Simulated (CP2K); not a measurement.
System: diamond-type Ge, space group Fd-3m, 2 atoms in the primitive cell. The cell is scaled uniformly. Method: LDA, GTH_POTENTIALS Ge GTH-PADE-q4; TZVP-MOLOPT-PBE-GTH basis, no spin polarisation, no spin-orbit coupling, 8×8×8 k mesh, Fermi-Dirac smearing of 0.01 eV (CP2K 2026.2).

At 22.64 Å³/atom the lowest conduction levels at the points plotted lie −0.06 eV (Γ), 0.14 eV (L), 0.74 eV (X) and 1.16 eV (K) above the valence top at Γ.

Q: How does each level move from 21.28 Å³/atom to 24.00 Å³/atom?

A: Γ falls by 1.13 eV, L falls by 0.39 eV, X rises by 0.14 eV and K rises by 0.05 eV. Straight lines against ln V have slopes of −9.4 eV at Γ, −3.2 eV at L, +1.1 eV at X and +0.4 eV at K. Going by straight lines between the points, the lowest is the one at L up to about 21.91 Å³/atom and the one at Γ beyond. With the valence top at Γ, the lowest of these transitions turns from indirect to direct near 21.91 Å³/atom.

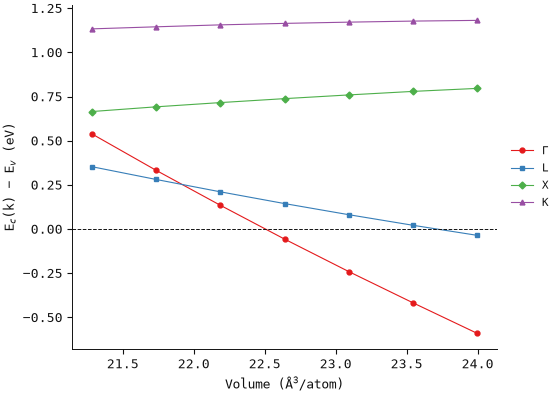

Lowest conduction level at each named k point, counted from the valence-band top at Γ. A negative value at Γ means that the s-like level, then filled, lies under the p-like triplet: the bands are inverted and there is no gap.

| volume | Γ (eV) | L (eV) | X (eV) | K (eV) |
| --- | --- | --- | --- | --- |
| 21.28 Å³/atom | 0.54 | 0.35 | 0.66 | 1.13 |
| 21.73 Å³/atom | 0.33 | 0.28 | 0.69 | 1.14 |
| 22.19 Å³/atom | 0.13 | 0.21 | 0.72 | 1.16 |
| 22.64 Å³/atom | −0.06 | 0.14 | 0.74 | 1.16 |
| 23.09 Å³/atom | −0.24 | 0.08 | 0.76 | 1.17 |
| 23.54 Å³/atom | −0.42 | 0.02 | 0.78 | 1.18 |
| 24.00 Å³/atom | −0.59 | −0.04 | 0.80 | 1.18 |

The basis of atomic orbitals isn't converged, which shifts gaps and empty levels. Spin-orbit coupling is left out, which matters for Ge. Measured Ge has an indirect gap, with the conduction bottom at L. LDA, GGA and most meta-GGA functionals understate gaps. Measured Ge has a positive gap at its own volume; this functional understates it.

Cost: 7 timed runs behind this (LDA single point; inputs of 2 atoms) took 7 to 11 s of wall time each (median 11 s), on 2 threads of Arm Neoverse V1. Launch command: `OMP_NUM_THREADS=2 cp2k.psmp -i ge_eos.inp -o ge_eos.out`. The hosts were shared with other jobs.
